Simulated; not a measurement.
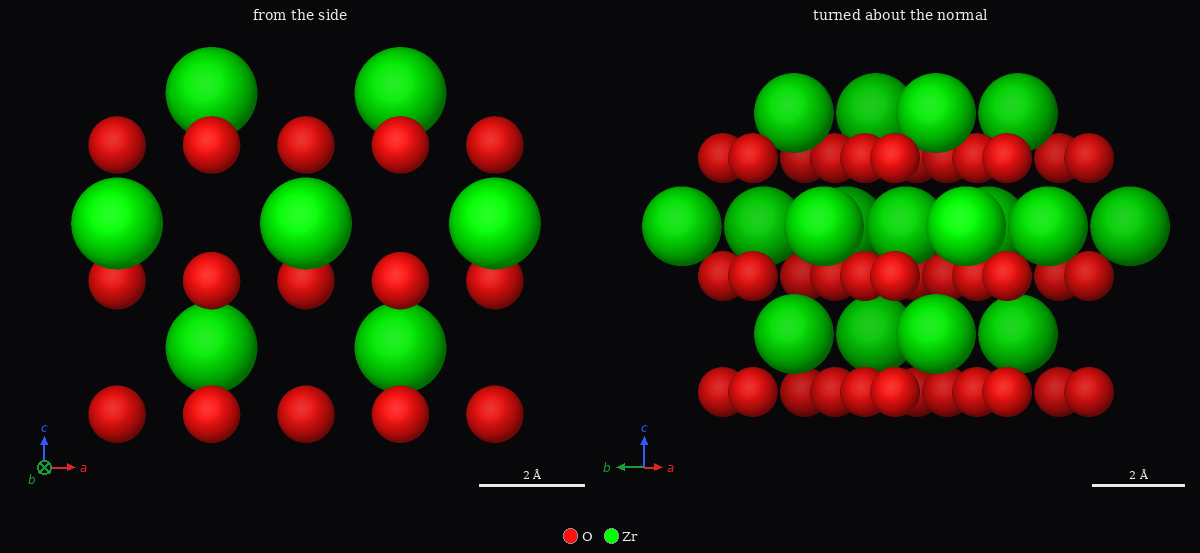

A spheres-only picture of a periodic slab, seen from the side and turned about the normal. The surface normal points up in side views; the vacuum is left out. 2×2 cells are drawn in the plane, with atoms at the edges repeated.

The cell holds 3 Zr, 6 O. The slab was cut from bulk ZrO2 (Fm-3m).

### Name the terminations.

The top face ends in Zr, the bottom face in O. The faces differ, so the slab can carry a dipole.

### How far does the slab extend along the normal?

About 6 Å from the lowest to the highest atom.

### What layers make up the slab, from top to bottom?

Six planes: Zr / O / Zr / O / Zr / O.

### On which plane does the slab lie?

(1 0 0).

Method used: unnamed code, DFT r2SCAN, scalar-relativistic, plane waves, PAW. It ran with plane waves up to 500 eV, a 7×7×1 mesh of k-points, Gaussian smearing of 0.05 eV, no spin polarisation.

### What is the work function on either side?

4.81 eV at the top and 9.65 eV at the bottom.

It derives from a structure as deposited in the Crystallography Open Database, from which, or from its relaxed cell, a slab was cut. The atoms were relaxed in a fixed cell with DFT r2SCAN, scalar-relativistic, plane waves, PAW, but for five held in place.

Some atoms were held in place while the others relaxed, and force components of up to 7.9 eV/Å remain on the held ones.

Cost: a run of the r2SCAN relaxation behind this (9 atoms in its input) took 2.1 min (wall time) on 2 threads of Arm Neoverse V2, with a peak memory of 1.1 GiB. The command was `dft run input.yaml --threads 2 --pin off --max-ram 5120MiB --backend cpu --events-out ev --progress --plain --runs-dir out`. The host was shared with other jobs. The program was a development build.
